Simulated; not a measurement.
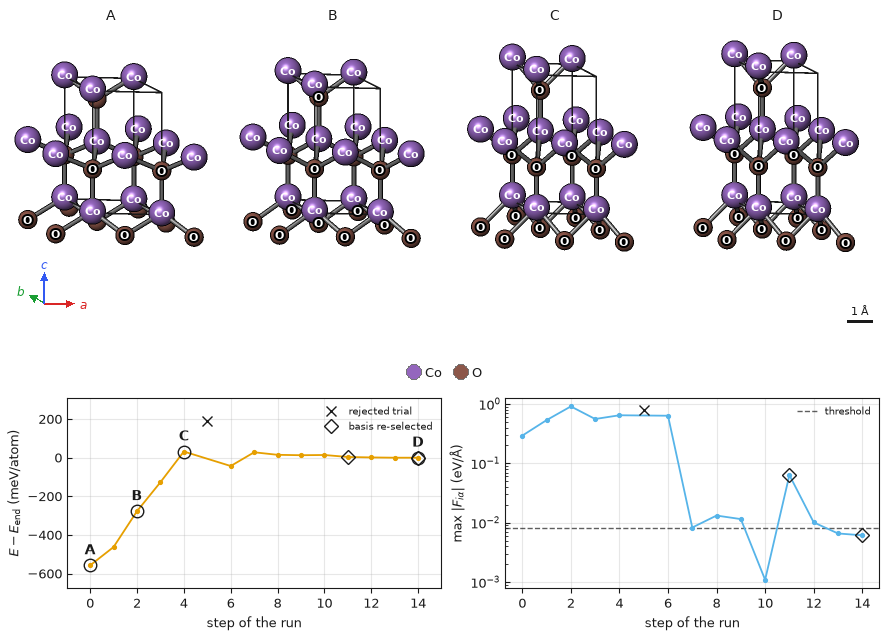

Frames of a relaxation of crystalline CoO (set up in P6_3mc), marked on the history of the run. Style: ball-and-stick. Shown: the cell of the calculation, slightly off an axis.

Case: relaxed at 90 GPa.

Level of theory: DFT PBE+U, scalar-relativistic, plane waves, PAW. Settings: plane-wave cutoff 420 eV; k-point mesh 12 × 12 × 6; occupations gaussian; smearing width 0.02 eV; U Co 3.32 eV; target pressure 90 GPa; collinear spin; cell and atoms relaxed; force threshold 0.008 eV/Å; at most 50 steps.

> What happens along the run?

Over 11 accepted moves (14 points after the start) the energy rises by 557 meV per atom. With the target pressure of 90 GPa, the enthalpy E + pV changes by −207 meV per atom. The largest force component goes from 0.29 to 0.0061 eV/Å. The pressure goes from 78.55 to 89.97 GPa. The line search rejected the trial step at point 5 of the run, counted from 0. At 2 points the geometry stayed and the basis and grid were re-selected for the new cell (energy shift of 10.3 meV per atom at most each time). The largest moves relative to the cell, 0.16 Å, are those of Co and O atoms. Largest moves by element: O 0.16 Å, Co 0.16 Å. The volume changes by −15.3 %, with a = b 2.834 → 2.425 Å (−14.4 %), c 5.100 → 5.896 Å (+15.6 %). Some distances before and after: Co–Co 2.834 → 2.425 Å, Co–O 1.818 → 1.863 Å, Co–O 1.758 → 1.719 Å. Among the angles between lasting bonds that change: Co–O–Co 102.4° → 81.2°, O–Co–O 102.4° → 81.2°, Co–O–Co 115.8° → 131.3°. The space group stays P6_3mc (No. 186). Energy changes below include the shifts from bases selected anew. From step 0 to 2: Co and O atoms move most (0.04 Å), volume −6.7 %, energy +280 meV per atom. From step 2 to 4: Co and O atoms move most (0.11 Å), volume −9.5 %, energy +309 meV per atom. From step 4 to 14: volume +0.2 %, energy −32.0 meV per atom.

| step | E − E(0), meV/atom | largest force component, eV/Å | pressure, GPa | volume, Å³/atom | note |
| --- | --- | --- | --- | --- | --- |
| 0 | 0.00 | 0.2926 | 78.55 | 8.867 |  |
| 1 | 94.79 | 0.5339 | 86.52 | 8.667 |  |
| 2 | 280.26 | 0.9085 | 98.42 | 8.274 |  |
| 3 | 430.19 | 0.5576 | 97.67 | 7.906 |  |
| 4 | 589.10 | 0.6446 | 97.15 | 7.489 |  |
| 5 | 747.73 | 0.7785 | 96.99 | 7.257 | rejected |
| 6 | 514.09 | 0.6332 | 82.54 | 7.615 |  |
| 7 | 585.16 | 0.0083 | 90.70 | 7.478 |  |
| 8 | 572.03 | 0.0132 | 90.19 | 7.501 |  |
| 9 | 569.99 | 0.0115 | 89.84 | 7.505 |  |
| 10 | 571.11 | 0.0011 | 90.00 | 7.503 |  |
| 11 | 560.84 | 0.0634 | 91.94 | 7.503 | same geometry, new basis |
| 12 | 558.51 | 0.0101 | 90.31 | 7.505 |  |
| 13 | 557.13 | 0.0066 | 89.97 | 7.507 |  |
| 14 | 557.09 | 0.0061 | 89.97 | 7.507 | same geometry, new basis |

The run behind this (4 atoms in its input) took 4.6 min of wall time on one thread of Intel Xeon 6975P-C (Granite Rapids), with a peak memory of 0.61 GiB. Command: `dft run input.yaml --threads 1 --pin off --max-ram 2560MiB --backend cpu --events-out ev --progress --plain --runs-dir out`. The host was shared, so the time is rough. The program was a development build.
